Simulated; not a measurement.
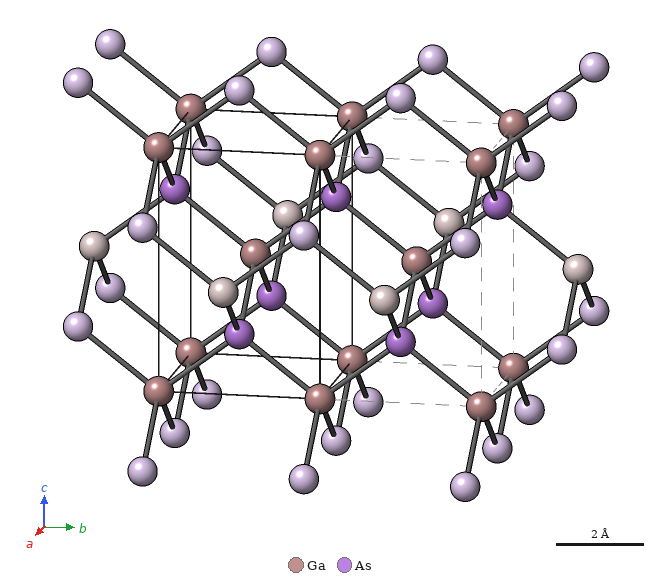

The image is a ball-and-stick drawing of a crystal, viewed slightly off an axis. The drawing covers 1×2×1 cells, and the solid lines enclose one conventional unit cell. Every bond is drawn to its end, so some atoms lie outside the box, in fainter colours.

GaAs, space group I-4m2 (No. 119), a = 3.80 Å, b = 3.80 Å, c = 5.80 Å, α = 90.00°, β = 90.00°, γ = 90.00°.

All computed values are from DFT PBE, scalar-relativistic, plane waves, PAW. Settings: a kinetic-energy cutoff of 420 eV, k-points about 0.20 Å⁻¹ apart, Gaussian smearing of 0.05 eV, no spin polarisation.

**What is the electronic character?**

A semiconductor at this level, with a gap of 0.89 eV on the k-mesh (the true edges may lie between mesh points, so the gap can be somewhat smaller).

**What is the pressure at this volume?**

The computed pressure is 10.2 GPa (compressed: it would expand). The stress isn't hydrostatic: its largest component is 11.9 GPa in size.

Its origin is a structure as deposited in the Crystallography Open Database. The cell was then strained or its atoms displaced on purpose. It was run through an electronic-structure code as a DFT input.

At this level of theory the run's own cell isn't at rest (compressed, at 10 GPa), so its distances can differ from those at equilibrium, the more so the softer the solid.

Timing: the PBE single point behind this (2 atoms in its input) needed 11 s on one thread of Arm Neoverse V1, with a peak memory of 0.38 GiB. Launch command: `dft run input.yaml --threads 1 --pin off --max-ram 2560MiB --backend cpu --events-out ev --progress --plain --runs-dir out`. The host was shared, so the time is rough. The program was a development build.
